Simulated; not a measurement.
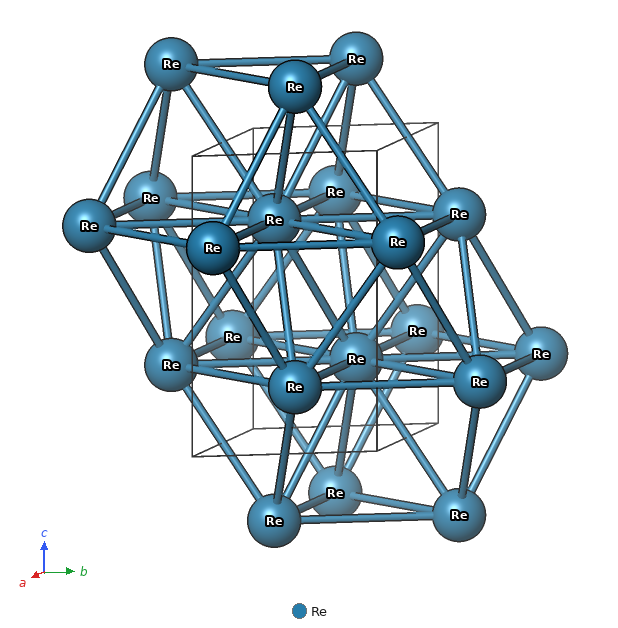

An orthographic ball-and-stick view of the structure, slightly off an axis. The lines enclose the conventional unit cell; boundary atoms appear with their images. Outside the box, the atoms bonded to those within are drawn.

Re, hexagonal close-packed (Mg type), space group P6_3/mmc (No. 194), a = 2.775 Å, b = 2.775 Å, c = 4.484 Å, α = 90.00°, β = 90.00°, γ = 120.00°. It derives from a structure as deposited in the Crystallography Open Database. Earlier steps of the study, as a rule a relaxation of our own, may have changed the cell and positions, so they can lie some per cent off the listed ones. It went into a calculation with the program.

This one geometry was computed with an electronic-structure code (DFT, plane waves, PAW) at four levels of theory: PBE with spin-orbit coupling, r2SCAN, PBEsol and PBE.

**Which level gives the highest pressure at this volume, and what does that say about its equilibrium volume?**

Highest: PBE with spin-orbit coupling (0.5 GPa), which points to the largest equilibrium volume. Lowest, with the smallest volume: PBEsol (-9.9 GPa). Levels within 0.5 GPa of each other can't be told apart.

**How does the band gap change with the level of theory?**

All levels give a metal.

**Collect the results in a table.**

| level | cutoff (eV) | k-mesh of the run's cell | gap (eV) | pressure (GPa) |
| --- | --- | --- | --- | --- |
| PBE with spin-orbit coupling | 420 | 18×18×10 | metal | 0.5 |
| r2SCAN | 500 | 18×18×10 | metal | -6.4 |
| PBEsol | 420 | 18×18×10 | metal | -9.9 |
| PBE | 420 | 18×18×10 | metal | 0.0 |

Gaps are taken on the k-mesh, the band path or extra points of each run.

Wall time of the runs with 2 atoms in the input: PBEsol single point, 32 s; PBE single point, 34 s; r2SCAN single point, 56 s; PBE single point with spin-orbit coupling, 67 s. They ran on one thread of Arm Neoverse V1 or Arm Neoverse V2. Launch command: `dft run input.yaml --threads 1 --pin off --max-ram 2560MiB --backend cpu --events-out ev --progress --plain --runs-dir out`. Each time covers all that its run computed. The hosts were shared with other jobs. The program was a development build.
